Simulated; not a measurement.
**Run report: C$_{10}$O, geometry relaxation (part 2 of 2)**

C$_{10}$O (slab, 11 atoms in the cell); DFT PBE+D3(BJ), scalar-relativistic, plane waves, PAW, no spin polarisation; cutoff 420 eV, 12×12×1 k-mesh, Gaussian smearing of 0.1 eV. The structure derives from a Materials Project entry. The input holds or restrains some coordinates. It belongs to a series of runs on one base structure; here: O over the place (0/4, 0/4) of the surface cell, its height relaxed.

Geometry of the input (Å; fractional positions):
```
2.4655  0.0000  0.0000
-1.2328  2.1341  0.0000
0.0000  0.0000  32.5980
C  0.0833  0.1666  0.2608
C  0.4167  0.8334  0.2608
C  0.5833  0.1666  0.3650
C  0.9167  0.8334  0.3650
C  0.0833  0.1666  0.4693
C  0.4167  0.8334  0.4693
C  0.5833  0.1666  0.5736
C  0.9167  0.8334  0.5736
C  0.0833  0.1666  0.6779
C  0.4167  0.8334  0.6779
O  0.0833  0.1666  0.7215
```

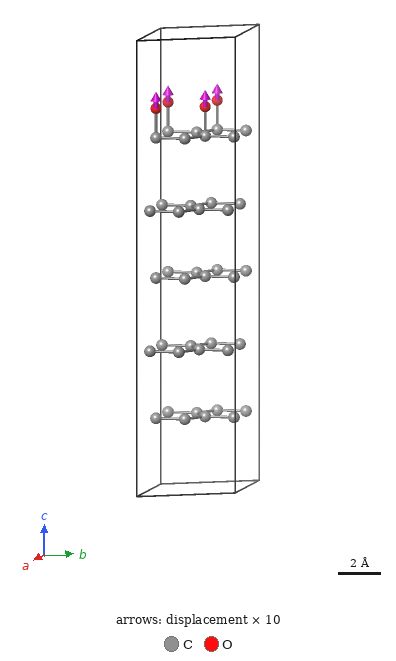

Fig. 1: The starting structure with the displacements as pink arrows, magnified 10 times (ball-and-stick view of the 2 × 2 repeat of the cell, with the vacuum cut short, seen slightly off an axis). Over 4 geometry steps the energy falls by 86.3 meV per cell of the calculation. Largest force component left free by the constraints: 2.3 eV/Å at the start, 0.014 eV/Å at the end. The atom that moves furthest is O11 (0.082 Å). C stays in place. The cell stays as it was. Among the contacts that change: C9–O11 1.420 → 1.502 Å. (Atoms are counted from 1 in the order of the input.)

```
WARN: The output density's exchange-correlation potential varies sharply where the density is thin. Do not read a vacuum level from v_tot or v_xc, or from such a field of the output density. On a cell that repeats whose density bears no net charge and no dipole along the vacuum's axis use v_es (v_loc + v_h of the components); under efield.dipole_correction with no amplitude use v_es + v_field, which holds any external_charges[].barrier, or the levels of the report's work_function block, which leave it out; under a non-zero efield.amplitude the vacuum is tilted and has no level; on a cell that repeats and bears such a dipole with no correction it is tilted too, and efield.dipole_correction with no amplitude gives each side of its ramp a level where efield: is served; in a cell that repeats whose density bears a net charge (total_charge, or a fill off its count) it is curved and has none; of a slab under crystal.periodic whose density bears no net charge use v_es, which has a level on each side, short of where the two are joined; of another it falls or rises all the way out and has none; of a slab beside external_charges read slab_vacuum_level instead, which it has where they leave it neutral. The grid or the basis barely resolves most such structure, and the values can differ between equally converged runs; as a rule a tighter scf.convergence.dr2_threshold does not remove it. Where the density itself ripples (under the LDA too) a higher basis.ecutwfc lessens it. The files hold the spikes' plane waves up to the density's cutoff. Files: v_tot_of_output_density and the like, and their columns of v_z.tsv (output.write_potential); v_xc_of_output_density and the like, and their columns of v_comp_z.tsv (output.write_potential_components). Measured: with its Gaussian average of σ = 0.25 Å subtracted twice, the exchange-correlation potential is over 0.1 eV at 37 of the grid points where the equally averaged density (valence and model cores) is under 1e-3 e/Å³, and 0.159 eV at the most among them, at an averaged density of 5.3e-8 e/Å³. The input density's (outcome.potential() and, of a run that writes arrays, v_tot and v_xc) is over 0.1 eV, so measured, at 11 points of its own thin density, 0.175 eV at the most. See output.write_potential in the manual, Limitations
SCF converged after 2 iterations
Free energy (F): -3072.777020 eV
Harris-Foulkes:  -3072.777020 eV  (|F-HF|=2.39e-9)
Internal energy: -3072.769279 eV  (E = F + TS)
E sigma→0 (E₀):  -3072.773149 eV
Entropy (-TS):   -0.007740 eV (-0.704 meV/atom)
Fermi energy:    1.578685 eV
Dipole field:    D = -0.080528 V/Å  (p = -0.076333 e·Å, saw-weighted, corrected)
Work function:   Φ+ = 6.8950 eV   Φ− = 4.2699 eV
Levels:          The Fermi level and band energies are counted from a zero that moves with the ramp; work functions are not
--- Per-component energies (eV) ---
  E_band       = -366.854401
  E_kinetic    = 1086.549250
  E_local      = -40146.136964  (includes V_loc(G=0)·N_el)
  E_nonlocal   = 322.117966
  E_hartree    = 19580.275641
  E_xc         = -553.976828
  E_vxc        = -688.773399  (∫ρ·V_xc dr)
  E_paw        = -1150.480834  (= ΣΔE_a)
  E_vpaw       = -102.551142  (= ΣTr[D̂ρ^β])
  E_aug_tail   = 0.002317  (compensation charges beyond the density's cutoff)
  E_efield     = 0.003073  (sawtooth field / dipole correction)
  E_vefield    = 1.386700  (∫n·V_field dr)
  E_ewald      = 17790.354827
  E_disp       = -1.477728  (pairwise vdW)
  E_smearing   = -0.007740  (= −TS)
  E_closure    = -0.000000  (closes the sum)
  Σ components = -3072.777020   (vs F -3072.777020, Δ=0.00e0)
--- Forces (eV/Å), atoms counted from 1 ---
  atom   1  C      0.00000000     0.00374001     0.00043108
  atom   2  C      0.00000000    -0.00373847     0.00043374
  atom   3  C      0.00000000     0.00504386     0.00175811
  atom   4  C      0.00000000    -0.00504621     0.00176064
  atom   5  C      0.00000000     0.05663941    -0.00081681
  atom   6  C      0.00000000    -0.05664675    -0.00102864
  atom   7  C      0.00000000     0.01571600     0.02411387
  atom   8  C      0.00000000    -0.02225010     0.01655916
  atom   9  C      0.00000000    -0.00171609     2.24914912
  atom  10  C      0.00000000     0.00282266    -2.30589355
  atom  11  O      0.00000000     0.00543560     0.01352262
  max |Σ_I F_I| component: 1.07e-5 eV/Å
--- Band table (eV; the first three rows and the last of 43) ---
  k-point 0: bands = ["-22.3643", "-18.6358", "-18.0954", "-17.9918", "-17.8755", "-16.1843", "-7.4684", "-6.8746", "-6.5248", "-5.9657", "-5.3709", "-3.9710", "-3.9645", "-2.1246", "-2.1163", "-1.5627", "-1.5526", "-1.4796", "-1.4704", "-1.4561", "-1.4513", "0.7386", "1.6427", "1.6445", "5.1348", "5.9159", "6.5552", "7.2059", "7.9714", "7.9761", "8.1416", "8.3723", "8.9876", "9.2502"]
  k-point 1: bands = ["-22.2159", "-18.4714", "-17.9306", "-17.8275", "-17.7122", "-16.0713", "-7.3079", "-6.6920", "-6.3334", "-5.7731", "-5.1802", "-4.6747", "-4.3003", "-2.7692", "-2.4646", "-2.2054", "-2.1236", "-2.1018", "-1.9026", "-1.8197", "-1.7954", "0.5674", "1.5941", "1.6304", "5.3556", "6.1170", "6.7753", "7.3999", "8.0147", "8.3663", "8.5673", "8.6317", "9.1878", "9.3152"]
  k-point 2: bands = ["-21.7787", "-17.9800", "-17.4378", "-17.3366", "-17.2242", "-15.7485", "-6.8690", "-6.3851", "-6.1085", "-5.7513", "-5.1963", "-5.0745", "-4.6125", "-4.4111", "-3.8480", "-3.7675", "-3.7366", "-3.2608", "-2.6986", "-2.6160", "-2.5901", "-0.2213", "1.4411", "1.7824", "6.0165", "6.6875", "7.4150", "7.8274", "8.1049", "8.9863", "9.0450", "9.2615", "9.7002", "9.8534"]
  k-point 42: bands = ["-19.1016", "-14.3536", "-14.0830", "-13.7944", "-13.7055", "-13.6172", "-10.8478", "-9.7398", "-9.6256", "-9.0701", "-8.9875", "-8.9230", "-8.0549", "-7.4935", "-7.4138", "-7.3649", "-4.4347", "-2.9129", "-2.0308", "-1.5899", "-1.1606", "-0.7266", "-0.7182", "2.4386", "3.5724", "4.0199", "4.3832", "4.7669", "6.7685", "10.8000", "10.9760", "11.4820", "11.7233", "12.2142"]
--- Relaxed structure (5 steps of the walk, 5 accepted, 0 SCFs on fresh bases) ---
  F+E_penalty+E_count = -3072.77701962 eV   max|allowed force component| = 1.352e-2 eV/Å
  atoms:
    - { symbol: C, position: [0.08331017935, 0.1666203587, 0.2607524516] }
    - { symbol: C, position: [0.41668982065, 0.8333796413, 0.2607524516] }
    - { symbol: C, position: [0.58331017935, 0.1666203587, 0.3650391123] }
    - { symbol: C, position: [0.91668982065, 0.8333796413, 0.3650391123] }
    - { symbol: C, position: [0.08331017935, 0.1666203587, 0.46932324100000006] }
    - { symbol: C, position: [0.41668982065, 0.8333796413, 0.46932324100000006] }
    - { symbol: C, position: [0.58331017935, 0.1666203587, 0.5736099016] }
    - { symbol: C, position: [0.91668982065, 0.8333796413, 0.5736099016] }
    - { symbol: C, position: [0.08331017935, 0.1666203587, 0.6778940303] }
    - { symbol: C, position: [0.41668982065, 0.8333796413, 0.6778940303] }
    - { symbol: O, position: [0.08331017935, 0.1666203587, 0.7239562614307227] }
```

**Trajectory as extended XYZ (Å, eV, eV/Å), 5 frames, from step=1 to step=5**
```
11
Lattice="2.4655 0.0000 0.0000 -1.2328 2.1341 0.0000 0.0000 0.0000 32.5980" Properties=species:S:1:pos:R:3:forces:R:3 step=1 energy=-3072.69068
C     0.0000    0.3556    8.5000    0.0000   0.0066   0.0004
C     0.0000    1.7786    8.5000    0.0000  -0.0066   0.0004
C     1.2328    0.3556   11.8995    0.0000   0.0041   0.0017
C     1.2328    1.7786   11.8995    0.0000  -0.0041   0.0017
C     0.0000    0.3556   15.2990    0.0000   0.0585  -0.0008
C     0.0000    1.7786   15.2990    0.0000  -0.0585  -0.0010
C     1.2328    0.3556   18.6985    0.0000   0.0184   0.0234
C     1.2328    1.7786   18.6985    0.0000  -0.0241   0.0174
C     0.0000    0.3556   22.0980    0.0000  -0.0046   0.8633
C     0.0000    1.7786   22.0980    0.0000   0.0031  -3.2272
O     0.0000    0.3556   23.5180    0.0000   0.0073   2.3206
11
Lattice="2.4655 0.0000 0.0000 -1.2328 2.1341 0.0000 0.0000 0.0000 32.5980" Properties=species:S:1:pos:R:3:forces:R:3 step=2 energy=-3072.74744
C     0.0000    0.3556    8.5000    0.0000   0.0050   0.0003
C     0.0000    1.7786    8.5000    0.0000  -0.0050   0.0003
C     1.2328    0.3556   11.8995    0.0000   0.0048   0.0015
C     1.2328    1.7786   11.8995    0.0000  -0.0048   0.0015
C     0.0000    0.3556   15.2990    0.0000   0.0575  -0.0001
C     0.0000    1.7786   15.2990    0.0000  -0.0575  -0.0003
C     1.2328    0.3556   18.6985    0.0000   0.0173   0.0222
C     1.2328    1.7786   18.6985    0.0000  -0.0235   0.0158
C     0.0000    0.3556   22.0980    0.0000  -0.0038   1.5187
C     0.0000    1.7786   22.0980    0.0000   0.0031  -2.8213
O     0.0000    0.3556   23.5500    0.0000   0.0070   1.2599
11
Lattice="2.4655 0.0000 0.0000 -1.2328 2.1341 0.0000 0.0000 0.0000 32.5980" Properties=species:S:1:pos:R:3:forces:R:3 step=3 energy=-3072.77593
C     0.0000    0.3556    8.5000    0.0000   0.0037   0.0001
C     0.0000    1.7786    8.5000    0.0000  -0.0037   0.0001
C     1.2328    0.3556   11.8995    0.0000   0.0054   0.0013
C     1.2328    1.7786   11.8995    0.0000  -0.0054   0.0013
C     0.0000    0.3556   15.2990    0.0000   0.0567   0.0003
C     0.0000    1.7786   15.2990    0.0000  -0.0567   0.0001
C     1.2328    0.3556   18.6985    0.0000   0.0162   0.0232
C     1.2328    1.7786   18.6985    0.0000  -0.0227   0.0160
C     0.0000    0.3556   22.0980    0.0000  -0.0024   2.1318
C     0.0000    1.7786   22.0980    0.0000   0.0029  -2.3921
O     0.0000    0.3556   23.5899    0.0000   0.0060   0.2171
11
Lattice="2.4655 0.0000 0.0000 -1.2328 2.1341 0.0000 0.0000 0.0000 32.5980" Properties=species:S:1:pos:R:3:forces:R:3 step=4 energy=-3072.77702
C     0.0000    0.3556    8.5000    0.0000   0.0037   0.0005
C     0.0000    1.7786    8.5000    0.0000  -0.0037   0.0005
C     1.2328    0.3556   11.8995    0.0000   0.0050   0.0017
C     1.2328    1.7786   11.8995    0.0000  -0.0050   0.0017
C     0.0000    0.3556   15.2990    0.0000   0.0566  -0.0008
C     0.0000    1.7786   15.2990    0.0000  -0.0566  -0.0010
C     1.2328    0.3556   18.6985    0.0000   0.0157   0.0241
C     1.2328    1.7786   18.6985    0.0000  -0.0222   0.0166
C     0.0000    0.3556   22.0980    0.0000  -0.0017   2.2492
C     0.0000    1.7786   22.0980    0.0000   0.0028  -2.3059
O     0.0000    0.3556   23.5995    0.0000   0.0054   0.0135
11
Lattice="2.4655 0.0000 0.0000 -1.2328 2.1341 0.0000 0.0000 0.0000 32.5980" Properties=species:S:1:pos:R:3:forces:R:3 step=5 energy=-3072.77702
C     0.0000    0.3556    8.5000    0.0000   0.0037   0.0004
C     0.0000    1.7786    8.5000    0.0000  -0.0037   0.0004
C     1.2328    0.3556   11.8995    0.0000   0.0050   0.0018
C     1.2328    1.7786   11.8995    0.0000  -0.0050   0.0018
C     0.0000    0.3556   15.2990    0.0000   0.0566  -0.0008
C     0.0000    1.7786   15.2990    0.0000  -0.0566  -0.0010
C     1.2328    0.3556   18.6985    0.0000   0.0157   0.0241
C     1.2328    1.7786   18.6985    0.0000  -0.0222   0.0166
C     0.0000    0.3556   22.0980    0.0000  -0.0017   2.2491
C     0.0000    1.7786   22.0980    0.0000   0.0028  -2.3059
O     0.0000    0.3556   23.5995    0.0000   0.0054   0.0135
```

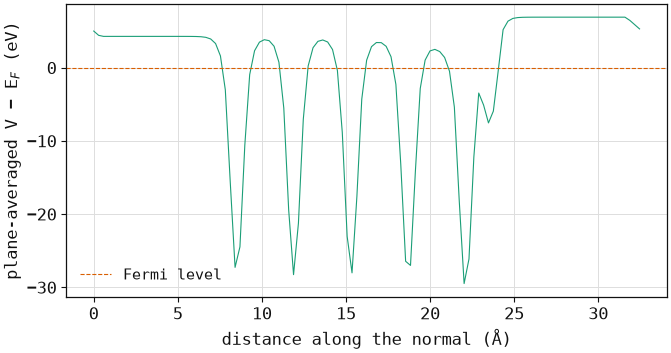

Fig. 2: Plane average of the electrostatic potential energy of an electron across the cell, from the Fermi level. The vacuum level lies 6.89 eV above the Fermi level on the upper side and 4.27 eV on the lower.

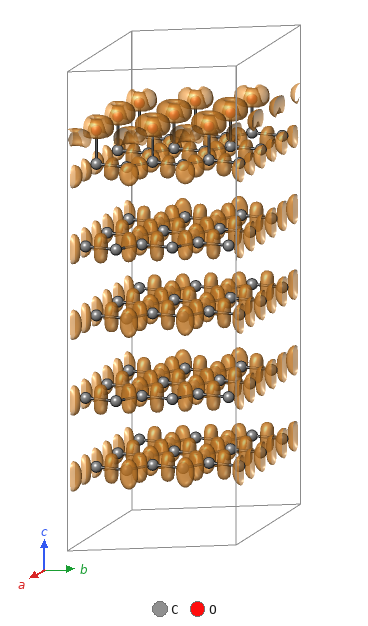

Fig. 3: Isosurface of the ELF at 0.8 (orange), seen slightly off an axis. Core shells and regions of very low density are left out. Sticks mark near contacts. C–O (1.50 Å): the ELF peaks at about 0.75 between the atoms (a shared but strongly polarised pair). The plotted fields are those of the smooth pseudo-waves, so they aren't physical inside the PAW spheres.

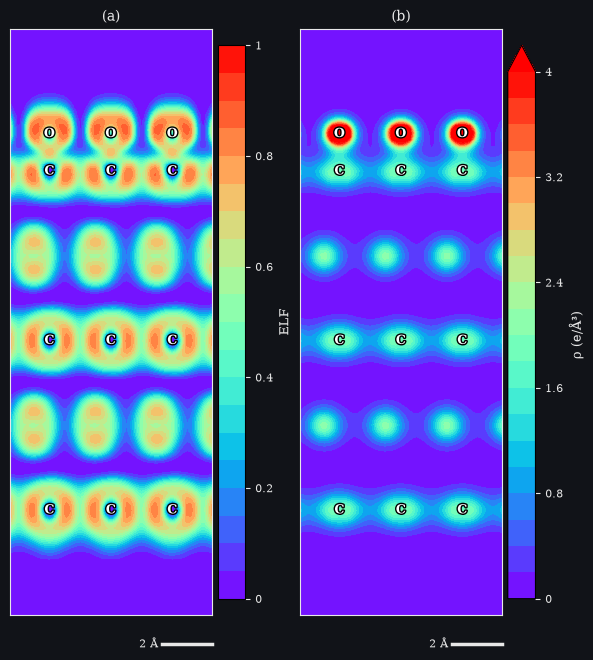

Fig. 4: (a) electron localisation function; (b) valence charge density (pseudo) on the (100) plane of the calculation cell, a cut from vacuum to vacuum. Atoms in the plane: C and O. C–O (1.50 Å): the density is about 1.6 e/Å³ at the midpoint; the ELF peaks at about 0.75 between the atoms, which marks a shared but strongly polarised pair. The density dies away to nearly zero in the vacuum.

**Summary**

- outcome: converged under the restraints of the input
- electrons treated: 46
- free energy: −3072.7770 eV
- work function, top face: 6.89 eV
- work function, bottom face: 4.27 eV
- Fermi energy: 1.579 eV
- gap on the k-point mesh: none (metallic)
- final volume: 171.52 Å³
- work function (upper face): 6.89 eV
- largest force (length of the vector) at the end, held atoms and coordinates included: 2.306 eV/Å
- wall time: 19 s (CPU time 37 s)
- peak memory: 0.6 GiB

**Remarks**

The program warns: the exchange-correlation potential is rough where the density is thin.

Hardware used: 2 threads of AMD EPYC 9R45 (Zen 5). The host was shared, and the program was a development build.
